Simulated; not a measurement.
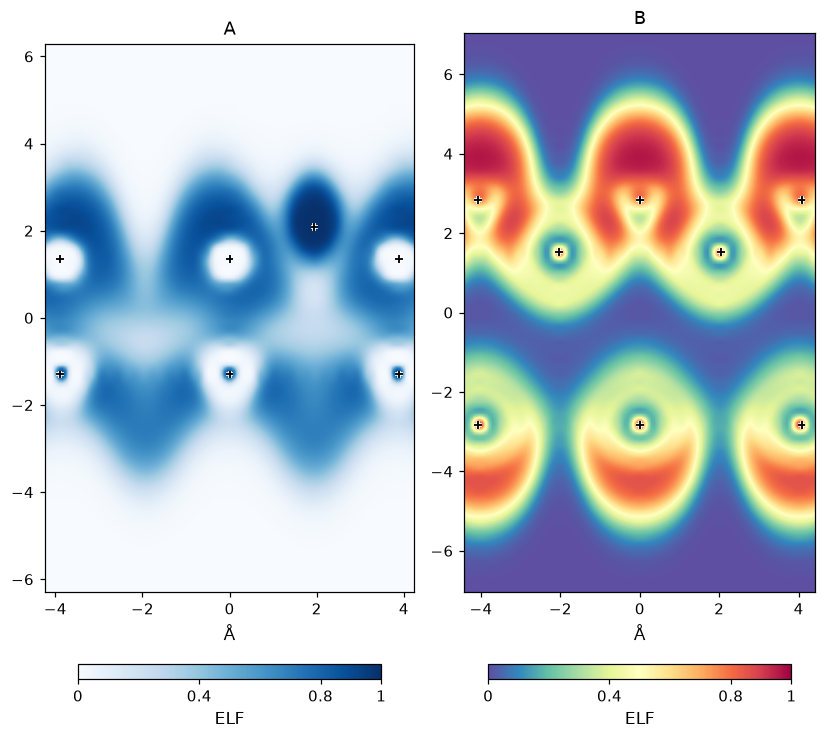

The ELF of 2 systems, each on a plane through atoms (crosses mark nuclei in the plane).

Theory: DFT PBE, scalar-relativistic, plane waves, PAW.

System 1: SiGe4 (slab), the (010) plane of the calculation cell, a cut from vacuum to vacuum. Relaxed with some atoms or directions held in place (force components of up to 0.5 eV/Å remain); PAW files of the earlier set (soft_1).

```yaml
crystal:
  lattice:
    - [4.07405, 0.00000, 0.00000]
    - [0.00000, 4.07405, 0.00000]
    - [0.00000, 0.00000, 19.85576]
  atoms:
    - { symbol: Ge, position: [0.00000, 0.50000, 0.20145] }
    - { symbol: Ge, position: [0.00000, 0.00000, 0.27400] }
    - { symbol: Ge, position: [0.50000, 0.00000, 0.34937] }
    - { symbol: Ge, position: [0.50000, 0.50000, 0.42082] }
    - { symbol: Si, position: [0.00000, 0.50000, 0.48725] }
```

System 2: Al8P8H (slab), the (100) plane of the calculation cell, a cut from vacuum to vacuum. Relaxed with some atoms or directions held in place (force components of up to 0.5 eV/Å remain); PAW files of the earlier set (soft_1); the program warned that a starting moment wasn't kept; spin-polarised, but the moments vanished.

```yaml
crystal:
  lattice:
    - [7.78740, 0.00000, 0.00000]
    - [-3.89370, 6.74408, 0.00000]
    - [0.00000, 0.00000, 18.94071]
  atoms:
    - { symbol: P, position: [0.00000, 0.00000, 0.21119] }
    - { symbol: P, position: [0.00000, 0.50000, 0.21119] }
    - { symbol: P, position: [0.50000, 0.00000, 0.21119] }
    - { symbol: P, position: [0.50000, 0.50000, 0.21119] }
    - { symbol: Al, position: [0.16667, 0.33333, 0.25315] }
    - { symbol: Al, position: [0.16667, 0.83333, 0.25315] }
    - { symbol: Al, position: [0.66667, 0.33333, 0.25315] }
    - { symbol: Al, position: [0.66667, 0.83333, 0.25315] }
    - { symbol: P, position: [0.16667, 0.33333, 0.39284] }
    - { symbol: P, position: [0.16667, 0.83333, 0.39284] }
    - { symbol: P, position: [0.66667, 0.33333, 0.39284] }
    - { symbol: P, position: [0.66667, 0.83333, 0.39284] }
    - { symbol: Al, position: [0.33333, 0.16667, 0.35929] }
    - { symbol: Al, position: [0.33333, 0.66667, 0.35929] }
    - { symbol: Al, position: [0.83333, 0.16667, 0.35929] }
    - { symbol: Al, position: [0.83333, 0.66667, 0.35929] }
    - { symbol: H, position: [0.16667, 0.58333, 0.43207] }
```

Q: Match each panel to its system.

A: Panel A is system 2, Al8P8H: the plane holds Al, P and H. Panel B is system 1, SiGe4: the plane holds Ge and Si. Si–Ge (2.43 Å): the ELF peaks at about 0.90 in the valence shell of Si, 1.0 Å from its nucleus, and is about 0.85 at the midpoint.

Cost: of two timed runs behind this (PBE relaxation; inputs of 5 to 17 atoms), the shorter took 53 s of wall time and the longer 8.7 min, on 1 to 2 threads of Intel Xeon Platinum 8259CL (Skylake/Cascade Lake) or Intel Xeon Platinum 8488C (Sapphire Rapids). Launch command of the longer: `dft run input.yaml --threads 1 --pin off --max-ram 3072MiB --backend cpu --events-out ev --progress --plain --runs-dir out`. The hosts were shared, so the times are rough. The program was a development build.
